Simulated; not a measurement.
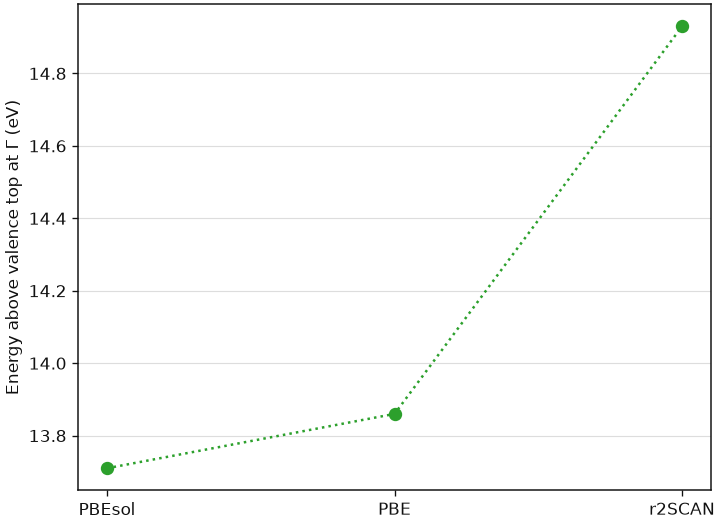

Lowest conduction level at Γ, counted from the valence-band top at Z, by several methods on one cell of H, space group I4/mmm, 2 atoms in the primitive cell, volume scaled by a factor 0.96; a = 3.337 Å, c = 4.061 Å (tetragonal axes). All runs are without spin-orbit coupling and carry no moments. In reduced coordinates of the cell that was run, Z is (0.5, 0.5, −0.5). The smallest gap lies off these points.

### How do the methods rank at Γ?

From low to high: PBEsol 13.71, PBE 13.86, r2SCAN 14.93 eV.

```csv
method,program,Γ (eV)
PBEsol,LAPW,13.71
PBE,LAPW,13.86
r2SCAN,LAPW,14.93
```

Settings. PBEsol: all-electron LAPW, 12×12×12 k mesh, Fermi-Dirac smearing of 0.01 eV. PBE: all-electron LAPW, 12×12×12 k mesh, Fermi-Dirac smearing of 0.01 eV. r2SCAN: all-electron LAPW, 12×12×12 k mesh, Fermi-Dirac smearing of 0.01 eV.

LDA, GGA and most meta-GGA functionals understate gaps. Over all k points computed the smallest gap is 8.77 eV in PBEsol, 8.97 eV in PBE and 9.68 eV in r2SCAN, from the valence top at Z to the conduction bottom at N.

Cost: 3 timed runs behind this (inputs of 2 atoms) took 12 s of wall time each, on one thread (processor not recorded). The program was a development build.
